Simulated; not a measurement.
**Single-point calculation, with input and output: SiO$_{2}$**

System: SiO$_{2}$ (Fddd, 12 atoms in the cell).
Method: DFT r2SCAN, scalar-relativistic, plane waves, PAW, no spin polarisation.

The structure derives from a Materials Project entry. It belongs to a series of runs on one base structure; here: the database's cell and atoms.

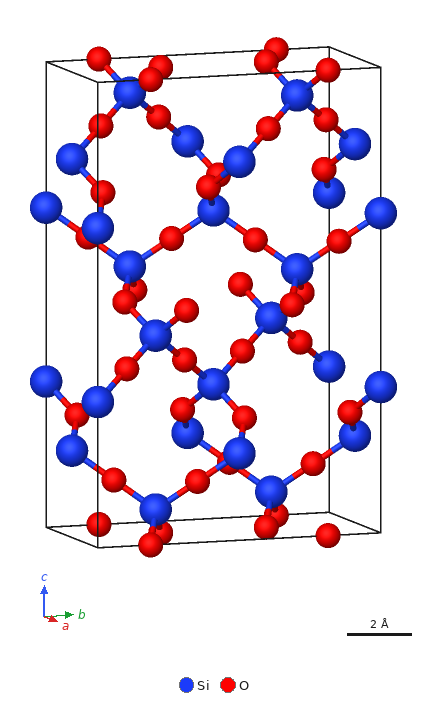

**Figure 1.** The input geometry (ball-and-stick view of the cell 4 times as large as that of the calculation, set on its symmetry axes, seen slightly off an axis).

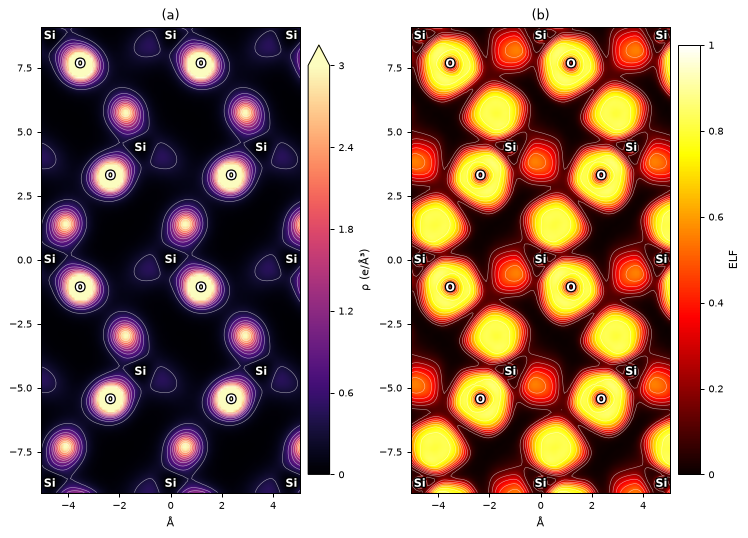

**Figure 2.** (a) valence pseudo-density; (b) electron localisation function on the (011) plane of the conventional cell. The plane passes through Si and O nuclei. Si–O (1.62 Å): ρ is about 1.3 e/Å³ halfway; the ELF peaks at about 0.85 between the atoms, which marks a shared but strongly polarised pair. Away from the nuclei the density in this plane falls to 0.008 e/Å³ at its lowest. The plotted fields are those of the smooth pseudo-waves, so they aren't physical inside the PAW spheres.

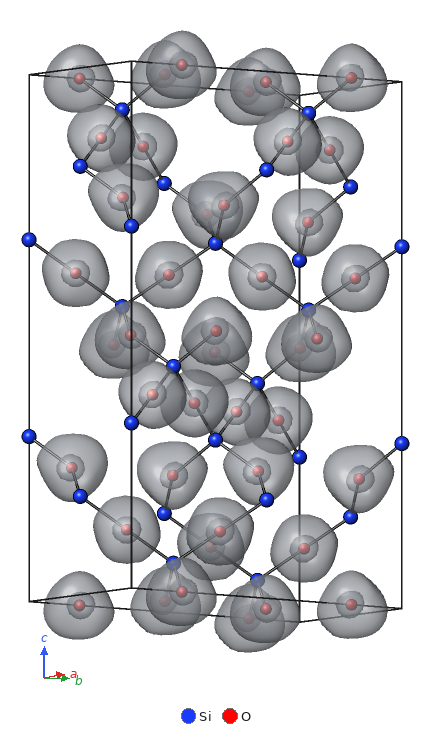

**Figure 3.** Isosurface of the ELF at 0.7 (grey), seen at an oblique angle. Only the valence region is drawn (cores and ρ < 0.01 e/Å³ removed). Sticks mark near contacts. The outline is the cell set on symmetry axes.

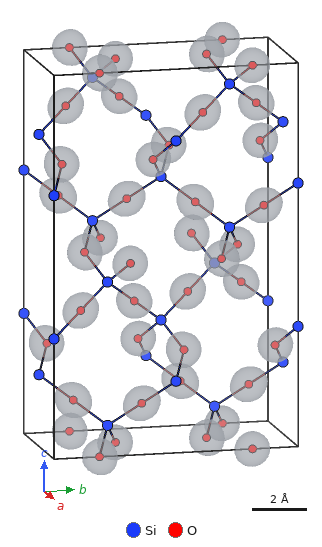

**Figure 4.** Isosurface of the valence pseudo-density at 1.5 e/Å³ (grey), seen slightly off an axis. Sticks mark near contacts. The outline is the cell set on symmetry axes. At this value the density breaks into separate islands; it holds about 50 % of the electrons treated as valence. It is pinched off along the Si–O (1.60 Å) contacts. On the grid the lowest density along these lines, outside the cores, is 1.1 e/Å³ (Si–O, 1.60 Å).

The input and output of the run follow.

Input:
```yaml
crystal:
  lattice:
    - [0.0, 4.71625711, 7.3627753715]
    - [2.3595806657, 0.0, 7.3627753715]
    - [2.3595806657, 4.71625711, 0.0]
  atoms:
    - { symbol: Si, position: [0.56323108, 0.56323108, 0.93676892] }
    - { symbol: Si, position: [0.31323108, 0.31323108, 0.68676892] }
    - { symbol: Si, position: [0.68676892, 0.68676892, 0.31323108] }
    - { symbol: Si, position: [0.93676892, 0.93676892, 0.56323108] }
    - { symbol: O, position: [0.625, 0.125, 0.625] }
    - { symbol: O, position: [0.625, 0.625, 0.125] }
    - { symbol: O, position: [0.625, 0.625, 0.625] }
    - { symbol: O, position: [0.125, 0.625, 0.625] }
    - { symbol: O, position: [0.1865604, 0.8134396, 0.1865604] }
    - { symbol: O, position: [0.8134396, 0.1865604, 0.8134396] }
    - { symbol: O, position: [0.4365604, 0.0634396, 0.4365604] }
    - { symbol: O, position: [0.0634396, 0.4365604, 0.0634396] }
basis:
  ecutwfc: 500
kpoints:
  mp_grid: { grid: [6, 6, 6] }
hamiltonian:
  xc: r2scan
scf:
  occupations: { method: gaussian, width: 0.02 }
output:
  forces: true
  stress: true
  eigenvalues: true
  populations: true
  write_density: true
  write_potential: true
  elf: true
  volumetric_format: npy
```

Command:
```bash
dft run input.yaml --threads 2 --pin off --max-ram 3584MiB --backend cpu --events-out ev --progress --plain --runs-dir out
```

What the program printed:
```
Engine: dft, x86_64-unknown-linux-gnu
Pseudopotentials: kind: paw
Pseudopotential: Si, paw, valence charge 4, recommended cutoff 500 eV (meta_gga), Si.paw
Pseudopotential: O, paw, valence charge 6, recommended cutoff 500 eV (meta_gga), O.paw
Functional definition: r2SCAN
  parameter k0 = 0.174
  parameter k1 = 0.065
  parameter a1 = 4.9479
  exchange = r2scan_x(k0 = k0, k1 = k1, a1 = a1)
  correlation = r2scan_c
Crystal: 12 atoms, lattice volume = 163.872 Å³
Basis set: ecut = 500 eV, 4155 PW (Γ), exchange–correlation on 256×240×160 points (64 copies of the dense FFT grid, shifted against one another)
Bands: 44, of which v1, the nominal top of the filled ones, is band 32 counted from 1 (31 counted from 0)
Symmetry: 8 space group operations
Space group: Fddd (ITA 70), of the structure as read, at distance tolerance 5.5e-5 Å
k-points: 46 of 216
Non-local potential: Si, projectors of the file, l = 0: 2, l = 1: 2, l = 2: 2
Non-local potential: O, projectors of the file, l = 0: 2, l = 1: 2, l = 2: 1
PAW form: soft (Blöchl's): semilocal exchange-correlation on the pseudo side does not see the compensation charge
PAW frozen core: Si, regenerated for the run's functional (the file was generated under x = pbe(κ = 0.804, μ = 0.2195149727645171), c = pbe(β = 0.06672455060314922))
PAW frozen core: O, regenerated for the run's functional (the file was generated under x = pbe(κ = 0.804, μ = 0.2195149727645171), c = pbe(β = 0.06672455060314922))
PAW one-centre angular grid: Si, 302 points (default); XC on 160 Gauss nodes
PAW one-centre angular grid: O, 302 points (default); XC on 160 Gauss nodes
Initial density: superposition of atomic densities (neutral atoms: chi_scale 0, normalization atom), corrected by the library's trained network
Initial wavefunctions: pseudopotential atomic-orbital guess
Functional: x = r2scan, c = r2scan; τ floored in thin density (d = 2e-4 eV/Å³)
SCF iter   1: F=—  HF=-7119.870230 eV  |F-HF|=—  |Δ(HF+E_count)|=         —  Δρ=6.60e-3  dr2=7.04e-2  dr2_τ=1.05e0  ethr=1.77e-3  ⟨swp⟩=7.0  Hψ=10132  notcnv=0  defer=48
preconditioner: auto → Resta (q_TF=auto, 2.333 Å⁻¹)  ε∞=2.7  [insulator: Δε(μ)=6.433 eV  Ē_g=18.051 eV  σ=0.020 eV  W_gap=1.00  n_scr=30 (ndim 8)  ℏωp=23.2 eV  f_vac=0.189  D(μ)=0.00/eV (n_scr^D=0)  ε∞_Penn≈2.7]
SCF iter   2: F=—  HF=-7120.212816 eV  |F-HF|=—  |Δ(HF+E_count)|=   3.43e-1  Δρ=4.46e-3  dr2=2.17e-2  dr2_τ=1.65e-3  ethr=1.10e-4  ⟨swp⟩=3.5  Hψ=4536  notcnv=0  defer=238
SCF iter   3: F=—  HF=-7120.209750 eV  |F-HF|=—  |Δ(HF+E_count)|=   3.07e-3  Δρ=6.13e-4  dr2=4.68e-4  dr2_τ=2.25e-4  ethr=3.39e-5  ⟨swp⟩=2.0  Hψ=3206  notcnv=0  defer=238
SCF iter   4: F=—  HF=-7120.209780 eV  |F-HF|=—  |Δ(HF+E_count)|=   3.02e-5  Δρ=2.47e-4  dr2=5.68e-5  dr2_τ=4.57e-6  ethr=7.31e-7  ⟨swp⟩=2.0  Hψ=3257  notcnv=0  defer=238
SCF iter   5: F=—  HF=-7120.209839 eV  |F-HF|=—  |Δ(HF+E_count)|=   5.86e-5  Δρ=1.12e-4  dr2=1.58e-5  dr2_τ=1.77e-6  ethr=8.87e-8  ⟨swp⟩=2.0  Hψ=3206  notcnv=0  defer=238
SCF iter   6: F=—  HF=-7120.209838 eV  |F-HF|=—  |Δ(HF+E_count)|=   6.62e-7  Δρ=5.87e-5  dr2=5.00e-6  dr2_τ=1.27e-7  ethr=2.47e-8  ⟨swp⟩=2.3  Hψ=2874  notcnv=0  defer=238
SCF iter   7: F=—  HF=-7120.209838 eV  |F-HF|=—  |Δ(HF+E_count)|=   3.83e-8  Δρ=1.58e-5  dr2=3.53e-7  dr2_τ=1.12e-8  ethr=7.81e-9  ⟨swp⟩=3.0  Hψ=3642  notcnv=0  defer=238
SCF iter   8: F=-7120.209838 eV  HF=-7120.209838 eV  |F-HF|=7.59e-10  |Δ(HF+E_count)|=   1.00e-7  Δρ=2.16e-6  dr2=7.39e-9  dr2_τ=3.43e-10  ethr=1.56e-10  ⟨swp⟩=17.8  Hψ=16494  notcnv=0
SCF 1 converged in 8 iterations: F = -7120.209838 eV  dr2 = 7.39e-9
  greatest PAW one-centre occupation: 0.870 electrons in one spin orbital (limit 2), on the O atom at site 11 (counted from 0), in its partial waves of l = 0
SCF converged after 8 iterations
Free energy (F): -7120.209838 eV
Harris-Foulkes:  -7120.209838 eV  (|F-HF|=7.59e-10)
Internal energy: -7120.209838 eV  (E = F + TS)
E sigma→0 (E₀):  -7120.209838 eV
Fermi energy:    4.548508 eV
--- Per-component energies (eV) ---
  E_band       = -372.851166
  E_kinetic    = 1621.196312
  E_local      = -4273.338708  (includes V_loc(G=0)·N_el)
  E_nonlocal   = 472.019476
  E_hartree    = 1559.185054
  E_xc         = -800.068132
  E_vxc        = -1059.174139  (∫ρ·V_xc dr)
  E_paw        = -3367.992982  (= ΣΔE_a)
  E_vpaw       = -318.717926  (= ΣTr[D̂ρ^β])
  E_aug_tail   = 0.008277  (compensation charges beyond the density's cutoff)
  E_vtau       = 66.781296  (kinetic-family band-sum trace: ∫τ·v_τ [+ j·A + Jᵃ·Aᵃ] dr)
  E_ewald      = -2330.657877
  E_core_change = -0.561259  (= ΣΔE_core)
  E_smearing   = -0.000000  (= −TS)
  E_closure    = -0.000000  (closes the sum)
  Σ components = -7120.209838   (vs F -7120.209838, Δ=0.00e0)
--- Forces (eV/Å), atoms counted from 1 ---
  atom   1  Si     0.00000000    -0.00000000    -0.06549991
  atom   2  Si    -0.00000000     0.00000000    -0.06549991
  atom   3  Si    -0.00000000     0.00000000     0.06549991
  atom   4  Si     0.00000000     0.00000000     0.06549991
  atom   5  O      0.00000000     0.00000000    -0.00000000
  atom   6  O      0.00000000     0.00000000     0.00000000
  atom   7  O      0.00000000     0.00000000     0.00000000
  atom   8  O      0.00000000     0.00000000    -0.00000000
  atom   9  O      0.00000000    -0.02084573     0.00000000
  atom  10  O      0.00000000     0.02084573     0.00000000
  atom  11  O      0.00000000    -0.02084573     0.00000000
  atom  12  O     -0.00000000     0.02084573    -0.00000000
  max |Σ_I F_I| component: 7.05e-19 eV/Å
--- Stress (GPa, compression-positive) ---
       -0.108852       0.000000      -0.000000
        0.000000       0.245738       0.000000
       -0.000000       0.000000       0.095373
  P = ⅓ Tr σ = 0.0774 GPa (0.774 kbar)
--- Band table (eV; the first three rows and the last of 46) ---
  k-point 0: bands = ["-19.0516", "-18.1469", "-18.0957", "-17.0917", "-17.0515", "-16.9342", "-16.8902", "-16.8810", "-8.3400", "-6.5316", "-5.5834", "-4.6412", "-4.4741", "-4.0888", "-3.8650", "-3.6160", "-1.8540", "-1.3093", "-1.3051", "-1.3019", "-1.0873", "-0.8376", "-0.7627", "-0.4462", "-0.4189", "-0.2980", "0.1580", "0.5940", "0.7048", "0.9055", "1.3094", "1.3514", "7.7456", "10.5316", "10.5543", "10.8075", "10.8819", "12.1466", "12.4132", "12.7328", "13.5415", "14.0856", "14.2421", "14.6579"]
  k-point 1: bands = ["-18.9607", "-18.2396", "-17.9761", "-17.1640", "-17.0680", "-16.9605", "-16.9253", "-16.9123", "-8.1008", "-6.6527", "-5.6722", "-4.5606", "-4.3150", "-4.0956", "-3.9515", "-3.6549", "-1.8796", "-1.6520", "-1.2637", "-1.2519", "-0.9222", "-0.7436", "-0.6514", "-0.5309", "-0.4429", "-0.3608", "0.2882", "0.5565", "0.6333", "0.9236", "1.1943", "1.2685", "8.2038", "10.7682", "10.8187", "10.9114", "11.2276", "12.0477", "12.3839", "12.8961", "13.0283", "13.5141", "13.7927", "14.2974"]
  k-point 2: bands = ["-18.7271", "-18.2764", "-17.9184", "-17.4273", "-17.0799", "-16.9941", "-16.9661", "-16.9378", "-7.6169", "-6.7308", "-5.8577", "-4.6229", "-4.3839", "-3.9664", "-3.8526", "-3.6728", "-1.9220", "-1.8490", "-1.3647", "-1.1695", "-1.0882", "-0.8603", "-0.5939", "-0.4831", "-0.3800", "0.0295", "0.2569", "0.4316", "0.6207", "0.9438", "1.0633", "1.0858", "9.2946", "11.1060", "11.3156", "11.4891", "11.6504", "11.8947", "12.3463", "12.4508", "12.6911", "13.0939", "13.7601", "14.1322"]
  k-point 45: bands = ["-18.7970", "-18.7970", "-17.3219", "-17.3219", "-17.0721", "-17.0721", "-16.8852", "-16.8852", "-7.6800", "-7.6800", "-4.5760", "-4.5760", "-4.4792", "-4.4792", "-3.8763", "-3.8763", "-1.6330", "-1.6330", "-1.0247", "-1.0247", "-0.9273", "-0.9273", "-0.7623", "-0.7623", "-0.4338", "-0.4338", "0.5485", "0.5485", "0.7278", "0.7278", "1.1870", "1.1870", "8.9164", "8.9164", "10.9814", "10.9814", "11.5022", "11.5022", "12.5524", "12.5524", "13.3629", "13.3629", "14.5651", "14.5651"]
--- Löwdin populations: 12 sites ---
  site symbol       q [e]
     0     Si      2.1279
     1     Si      2.1279
     2     Si      2.1279
     3     Si      2.1279
     4      O      6.8313
     5      O      6.8313
     6      O      6.8313
     7      O      6.8313
     8      O      6.8252
     9      O      6.8252
    10      O      6.8252
    11      O      6.8252
  spilling = 0.013474 (of n_electrons = 64.000000)
```

File populations.tsv:
```
# site	symbol	l	j	q
# orbitals = lowdin
# n_electrons = 64.000000
# spilling = 0.013474
0	Si	0_3S	-	0.655546
0	Si	1_3P	-	1.472390
1	Si	0_3S	-	0.655546
1	Si	1_3P	-	1.472390
2	Si	0_3S	-	0.655546
2	Si	1_3P	-	1.472390
3	Si	0_3S	-	0.655546
3	Si	1_3P	-	1.472390
4	O	0_2S	-	1.582399
4	O	1_2P	-	5.248860
5	O	0_2S	-	1.582399
5	O	1_2P	-	5.248860
6	O	0_2S	-	1.582399
6	O	1_2P	-	5.248860
7	O	0_2S	-	1.582399
7	O	1_2P	-	5.248860
8	O	0_2S	-	1.615396
8	O	1_2P	-	5.209829
9	O	0_2S	-	1.615396
9	O	1_2P	-	5.209829
10	O	0_2S	-	1.615396
10	O	1_2P	-	5.209829
11	O	0_2S	-	1.615396
11	O	1_2P	-	5.209829
```

Results in brief:

- outcome: converged
- space group (tolerance 0.01 Å): Fddd (70)
- electrons treated: 64
- free energy: −7120.2098 eV
- Fermi energy: 4.549 eV
- gap on the k-point mesh: 6.39 eV
- pressure: 0.08 GPa
- largest force (length of the vector): 0.065 eV/Å
- hardware: 2 threads of Intel Xeon (Granite Rapids), 128 GiB of memory available, shared host
- wall time: 19 s (CPU time 36 s)
- peak memory: 1.3 GiB
